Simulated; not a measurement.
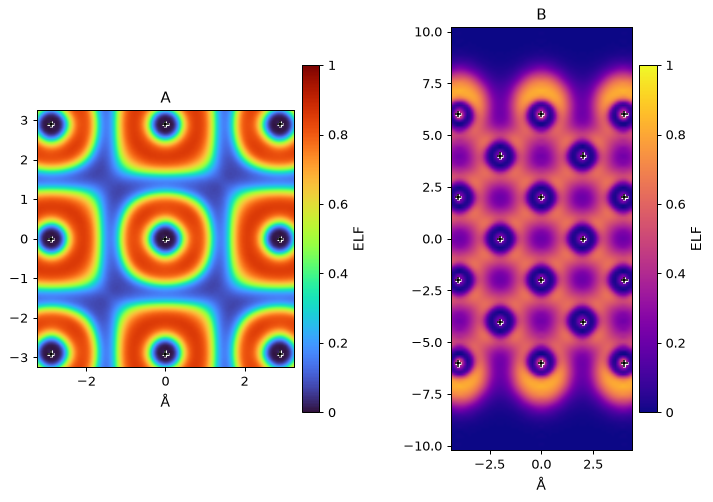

The ELF of 2 systems, each on a plane through atoms (crosses mark nuclei in the plane).

Level of theory: DFT PBEsol, scalar-relativistic, plane waves, PAW.

System 1: LaS, the (100) plane of the conventional cell. Space group Fm-3m; computed without spin polarisation.

System 2: Al (slab), the (11̄0) plane of the calculation cell, a cut from vacuum to vacuum. Computed without spin polarisation.

```
Al
1.0
     2.83945    0.00000    0.00000
     0.00000    2.83945    0.00000
     0.00000    0.00000   27.04676
Al
7
Direct
  0.50000 0.50000 0.27730
  0.00000 0.00000 0.35153
  0.50000 0.50000 0.42577
  0.00000 0.00000 0.50000
  0.50000 0.50000 0.57423
  0.00000 0.00000 0.64847
  0.50000 0.50000 0.72270
```

> Which map belongs to which system?

Panel A is system 1, LaS: the plane holds La and S. La–S (2.90 Å): the ELF peaks at about 0.85 in the valence shell of S, 0.8 Å from its nucleus, and drops to about 0.15 between the two atoms (no localised pair shows between them). Panel B is system 2, Al: the plane holds Al. Al–Al (2.84 Å): the ELF peaks at about 0.65 between the atoms.

Wall time of the runs: PBEsol single point (7 atoms), 10 s on one thread of Intel Xeon Platinum 8375C (Ice Lake); PBEsol cell relaxation (2 atoms), 10 s on one thread of Intel Xeon 6975P-C (Granite Rapids). This isn't a like-for-like benchmark. The hosts were shared, and the program was a development build.
